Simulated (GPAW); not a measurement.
# Zn (Im-3m) in GPAW: reference runs

Reference runs on Zn: the cell as given.

Everything below comes from runs of GPAW 26.7.0. Logs are shortened: lines on timing, memory, paths and dates and some standing lists are left out, and cuts for length are marked. The log counts tension as positive stress, the text compression.

## (1) Starting point

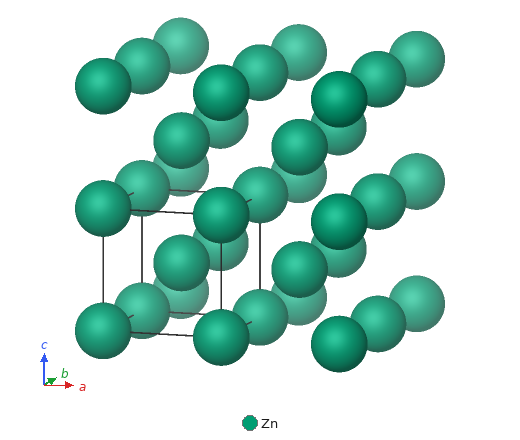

The structure, seen slightly off an axis (zinc teal).

This isn't the form of Zn at room conditions, which is hcp.

## (2) Single point, PBE

run.py reads:

```python
from ase import Atoms
from ase.dft.bandgap import bandgap
from ase.io import write
from ase.units import Bohr, GPa
from gpaw import GPAW, PW
from gpaw.elf import elf_from_dft_calculation

atoms = Atoms(['Zn'],
              cell=[[-1.569037, 1.569037, 1.569037],
                    [1.569037, -1.569037, 1.569037],
                    [1.569037, 1.569037, -1.569037]],
              scaled_positions=[[0.0, 0.0, 0.0]],
              pbc=True)

calc = GPAW(mode=PW(600),
            xc='PBE',
            kpts={'size': (12, 12, 12), 'gamma': True},
            occupations={'name': 'fermi-dirac', 'width': 0.05},
            nbands=13,
            convergence={'density': 1e-05, 'energy': 1e-05},
            maxiter=150,
            txt='gpaw.txt')
atoms.calc = calc
energy = atoms.get_potential_energy()
forces = atoms.get_forces()
stress = atoms.get_stress()
calc.write('gs.gpw')
write('result.traj', atoms)
print(f'Energy: {energy:.6f} eV')
print('Forces (eV/A):')
print(forces.round(4))
print('Stress (GPa):', (stress / GPa).round(3))
print('Fermi level:', round(calc.get_fermi_level(), 4), 'eV')
print(f'Gap: {bandgap(calc)[0]:.4f} eV, direct: {bandgap(calc, direct=True)[0]:.4f} eV')

# fields on the real-space grid
write('density.cube', atoms, data=calc.get_pseudo_density() * Bohr**3)
write('potential.cube', atoms, data=calc.get_electrostatic_potential())
write('elf.cube', atoms, data=elf_from_dft_calculation(calc).data)
```

Potentials or basis: GPAW PAW data sets (gpaw-data 1.2.1), pw.

The run is started by

```sh
$ OMP_NUM_THREADS=1 python run.py
```

gpaw.txt:

```text
__  _  _
 | _ |_)|_||  |
 |__||  | ||/\| - 26.7.0

Input parameters:
  mode=PW(ecut=600.0),
  convergence={'density': 1e-05, 'energy': 1e-05},
  kpts=MonkhorstPack(size=(12, 12, 12), gamma=True),
  maxiter=150,
  nbands=13,
  occupations=Occupations(name='fermi-dirac', width=0.05),
  xc=XC(name='PBE')

Diagonalizing LCAO Hamiltonian
Converting LCAO to pw mode

       Zn

Atoms  # Å, Bohr magnetons
|   | symbol |        x |        y |        z |    initial magnetic moments |
|---|--------|----------|----------|----------|-----------------------------|
| 0 |     Zn | 0.000000 | 0.000000 | 0.000000 | ( 0.0000,  0.0000,  0.0000) |

Unit cell  # Å
| periodic |         x |         y |         z |  lengths |     angles |
|----------|-----------|-----------|-----------|----------|------------|
|      yes | -1.569037 |  1.569037 |  1.569037 | 2.717652 | 109.471221 |
|      yes |  1.569037 | -1.569037 |  1.569037 | 2.717652 | 109.471221 |
|      yes |  1.569037 |  1.569037 | -1.569037 | 2.717652 | 109.471221 |

Number of symmetries: 48
Symmetry operations  # r_c * U_cc + t_c -> r_c
|    | kind |            matrix            |
|----|------|------------------------------|
|  0 |  σ   |  1, 1, 1,  0, 0,-1,  0,-1, 0 |
|  1 |  C4  |  1, 1, 1,  0, 0,-1, -1, 0, 0 |
|  2 |  C2  |  1, 1, 1,  0,-1, 0,  0, 0,-1 |
|  3 |  S6  |  1, 1, 1,  0,-1, 0, -1, 0, 0 |
|  4 |  S6  |  1, 1, 1, -1, 0, 0,  0, 0,-1 |
|  5 |  C4  |  1, 1, 1, -1, 0, 0,  0,-1, 0 |
|  6 |  E   |  1, 0, 0,  0, 1, 0,  0, 0, 1 |
|  7 |  σ   |  1, 0, 0,  0, 1, 0, -1,-1,-1 |
|  8 |  σ   |  1, 0, 0,  0, 0, 1,  0, 1, 0 |
|  9 |  C3  |  1, 0, 0,  0, 0, 1, -1,-1,-1 |
| 10 |  C3  |  1, 0, 0, -1,-1,-1,  0, 1, 0 |
| 11 |  σ   |  1, 0, 0, -1,-1,-1,  0, 0, 1 |
| 12 |  σ   |  0, 1, 0,  1, 0, 0,  0, 0, 1 |
| 13 |  C2  |  0, 1, 0,  1, 0, 0, -1,-1,-1 |
| 14 |  C3  |  0, 1, 0,  0, 0, 1,  1, 0, 0 |
| 15 |  S4  |  0, 1, 0,  0, 0, 1, -1,-1,-1 |
| 16 |  S4  |  0, 1, 0, -1,-1,-1,  1, 0, 0 |
| 17 |  C3  |  0, 1, 0, -1,-1,-1,  0, 0, 1 |
| 18 |  C3  |  0, 0, 1,  1, 0, 0,  0, 1, 0 |
| 19 |  S4  |  0, 0, 1,  1, 0, 0, -1,-1,-1 |
| 20 |  σ   |  0, 0, 1,  0, 1, 0,  1, 0, 0 |
| 21 |  C3  |  0, 0, 1,  0, 1, 0, -1,-1,-1 |
| 22 |  C2  |  0, 0, 1, -1,-1,-1,  1, 0, 0 |
| 23 |  S4  |  0, 0, 1, -1,-1,-1,  0, 1, 0 |
| 24 |  C4  |  0, 0,-1,  1, 1, 1,  0,-1, 0 |
| 25 |  σ   |  0, 0,-1,  1, 1, 1, -1, 0, 0 |
| 26 |  S6  |  0, 0,-1,  0,-1, 0,  1, 1, 1 |
| 27 |  C2  |  0, 0,-1,  0,-1, 0, -1, 0, 0 |
| 28 |  C4  |  0, 0,-1, -1, 0, 0,  1, 1, 1 |
| 29 |  S6  |  0, 0,-1, -1, 0, 0,  0,-1, 0 |
| 30 |  S6  |  0,-1, 0,  1, 1, 1,  0, 0,-1 |
| 31 |  C4  |  0,-1, 0,  1, 1, 1, -1, 0, 0 |
| 32 |  C4  |  0,-1, 0,  0, 0,-1,  1, 1, 1 |
| 33 |  S6  |  0,-1, 0,  0, 0,-1, -1, 0, 0 |
| 34 |  σ   |  0,-1, 0, -1, 0, 0,  1, 1, 1 |
| 35 |  C2  |  0,-1, 0, -1, 0, 0,  0, 0,-1 |
| 36 |  C2  | -1, 0, 0,  1, 1, 1,  0, 0,-1 |
| 37 |  S6  | -1, 0, 0,  1, 1, 1,  0,-1, 0 |
| 38 |  S6  | -1, 0, 0,  0, 0,-1,  1, 1, 1 |
| 39 |  C2  | -1, 0, 0,  0, 0,-1,  0,-1, 0 |
| 40 |  C2  | -1, 0, 0,  0,-1, 0,  1, 1, 1 |
| 41 |  i   | -1, 0, 0,  0,-1, 0,  0, 0,-1 |
| 42 |  S4  | -1,-1,-1,  1, 0, 0,  0, 1, 0 |
| 43 |  C3  | -1,-1,-1,  1, 0, 0,  0, 0, 1 |
| 44 |  C3  | -1,-1,-1,  0, 1, 0,  1, 0, 0 |
| 45 |  σ   | -1,-1,-1,  0, 1, 0,  0, 0, 1 |
| 46 |  S4  | -1,-1,-1,  0, 0, 1,  1, 0, 0 |
| 47 |  C2  | -1,-1,-1,  0, 0, 1,  0, 1, 0 |

BZ-sampling:
  Number of BZ points: 1728
  Number of IBZ points: 72

  Monkhorst-Pack size: [12, 12, 12]
  Monkhorst-Pack shift: [0.041666666666666664, 0.041666666666666664, 0.041666666666666664]

K-points  # in reciprocal-cell coordinates
|     |                                coordinates |     weight |
|-----|--------------------------------------------|------------|
|   0 | ( -0.00000000,  -0.00000000,  -0.00000000) | 0.00057870 |
|   1 | (  0.08333333,  -0.00000000,  -0.00000000) | 0.00694444 |
|   2 | (  0.08333333,   0.08333333,  -0.08333333) | 0.00347222 |
|   3 | (  0.16666667,  -0.00000000,  -0.08333333) | 0.01388889 |
|   4 | (  0.16666667,  -0.00000000,  -0.00000000) | 0.00694444 |
|   5 | (  0.16666667,   0.08333333,  -0.08333333) | 0.01388889 |
|   6 | (  0.16666667,   0.16666667,  -0.16666667) | 0.00347222 |
|   7 | (  0.25000000,  -0.08333333,  -0.08333333) | 0.00462963 |
|   8 | (  0.25000000,  -0.00000000,  -0.08333333) | 0.02777778 |
|   9 | (  0.25000000,  -0.00000000,  -0.00000000) | 0.00694444 |
| ... |                                            |            |
|  71 | (  0.50000000,   0.50000000,   0.50000000) | 0.00057870 |

Plane wave coefficients: 533
Cutoff: 600.0 eV

Spin-components: 1 (collinear spins)
Bands:           13
Projectors:      6
Spin-degeneracy: 2
Datatype:        complex128

Density:
  Valence electrons: 12.0
  Components: 1
  Grid points: [16 16 16]
  Charge: 0.0  # |e|

Potential:
  Grid points: [16 16 16]

species:
  Zn:
    name:    Zinc
    Z:       30.0
    valence: 12
    core:    18
    charge:  0.0  # [|e|]
    compensation charges:
      type: gauss
      rc: 0.37  # [Å]
      lmax: 2
    cutoffs:
      filter: 2.14  # [Å]
      core: 2.28  # [Å]
    projectors
    | kind |    occ | energy [eV] | rcut [Å] |
    |------|--------|-------------|----------|
    |   4s |  2.000 |      -5.977 |    1.286 |
    |   4p |  0.000 |      -1.117 |    1.270 |
    |   3d | 10.000 |     -10.142 |    1.180 |
    |    s |        |      21.234 |    1.286 |
    |    p |        |      26.095 |    1.270 |
    |    d |        |      17.070 |    1.180 |

    Using partial waves for Zn as LCAO basis

Reference energy: -48861.326653  # eV

eigensolver:
  PPCG
  Converge bands: occupied
  niter=2

density mixing:
  MSR1-Mixer
  Pratt-step length: 0.05
  Maximum mixing coefficient: 0.75
  Old densities: 10
  SVD Regularization: 0.005
  Good broyden scale: 1.0
  Trust region scale: 1.0
  Backstep threshold: 4.0
  History deletion threshold: 6.0
  Fourier metric: weight=20.0, sigma=0.015

occupation numbers:
  Fermi-Dirac:
    width: 0.0500  # eV

poisson solver:
  ecut: 4800.0  # eV

xc functional:
[... 9 lines left out ...]
|iter     | |      energy | eigst |  dens |
|---------|-|-------------|-------|-------|
|iter:   1| |   -1.169868 | -0.08 |       |
|iter:   2| |   -1.147863 | -3.05 | -1.42 |
|iter:   3| |   -1.096390 | -1.96 | -1.47 |
|iter:   4| |   -1.098440 | -3.34 | -1.91 |
|iter:   5| |   -1.098886 | -3.28 | -2.27 |
|iter:   6| |   -1.098913 | -5.28 | -3.74 |
|iter:   7| |   -1.098916c| -5.75 | -3.78 |
|iter:   8| |   -1.098916c| -8.32c| -4.97 |
|iter:   9| |   -1.098916c| -8.92c| -5.36c|

Converged in 9 steps
Energy contributions relative to reference atoms: (reference = -48861.326653)

Energy contributions:
  Kinetic:          -1.039188
  Coulomb:           2.634298
  Zero:             -0.024489
  External:          0.000000
  Xc:               -2.667686
  Entropy:          -0.003704
  Spinorbit:         0.000000
  ----------------------------
  Free energy:      -1.100768
  Extrapolated:     -1.098916

dipole moment: (-3.013053, -3.013053, -3.013053)  # |e|*Ang

Fermi level: 6.557
Eigenvalues  # (at kpt = [-0.000, -0.000, -0.000])
| band index |      eig [eV] | occ [0-2] |
|------------|---------------|-----------|
|          0 |        -3.744 |     2.000 |
|          1 |        -1.133 |     2.000 |
|          2 |        -1.133 |     2.000 |
|          3 |        -1.133 |     2.000 |
|          4 |        -0.642 |     2.000 |
|          5 |        -0.642 |     2.000 |
|          6 |        25.544 |     0.000 |
|          7 |        25.544 |     0.000 |
|          8 |        25.544 |     0.000 |
|          9 |        27.070 |     0.000 |
|         10 |        27.070 |     0.000 |
|         11 |        27.070 |     0.000 |
|         12 |        28.503 |     0.000 |

No gap
No difference between direct/indirect transitions

Forces  # eV/Ang
|        x |        y |       z |
|----------|----------|---------|
| -0.00000 | -0.00000 | 0.00000 |  # Zn   0

Stress tensor  # eV/Ang^3
|         x |         y |        z |
|-----------|-----------|----------|
|  0.004440 | -0.000000 | 0.000000 |
| -0.000000 |  0.004440 | 0.000000 |
|  0.000000 |  0.000000 | 0.004440 |

# Writing to gs.gpw (mode='')
```

Wall time 6.8 s (1 thread of Intel Xeon 6975P-C (Granite Rapids), shared host); peak memory 0.13 GiB.

What came out:

```
Free energy            : -1.1008 eV
Pressure               : -0.7 GPa
Band gap on the k mesh : none (metal or under the smearing width)
```

The maps below are laid out on the conventional cell.

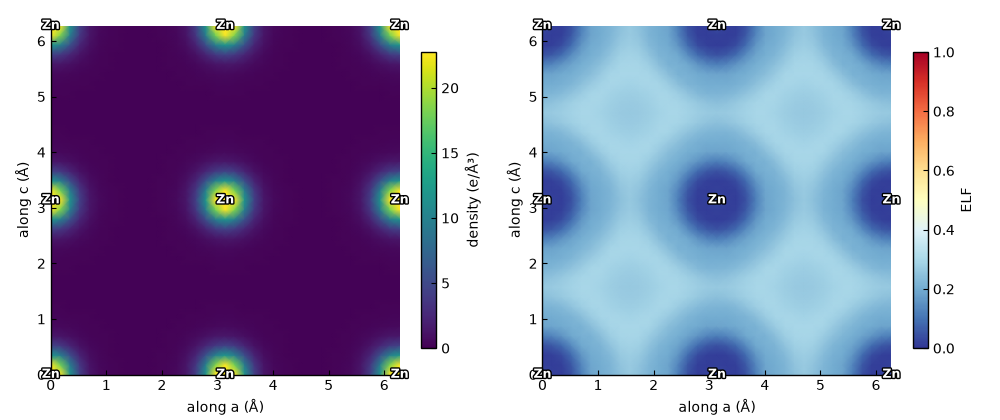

Density (left) and ELF (right) in the ac plane at y = 0.000 (fractional), which holds Zn. Only atoms in the plane are labelled; the density scale stops at 22.75 e/Å³. Both are smooth PAW fields of the valence electrons: close to the nuclei they are not physical.
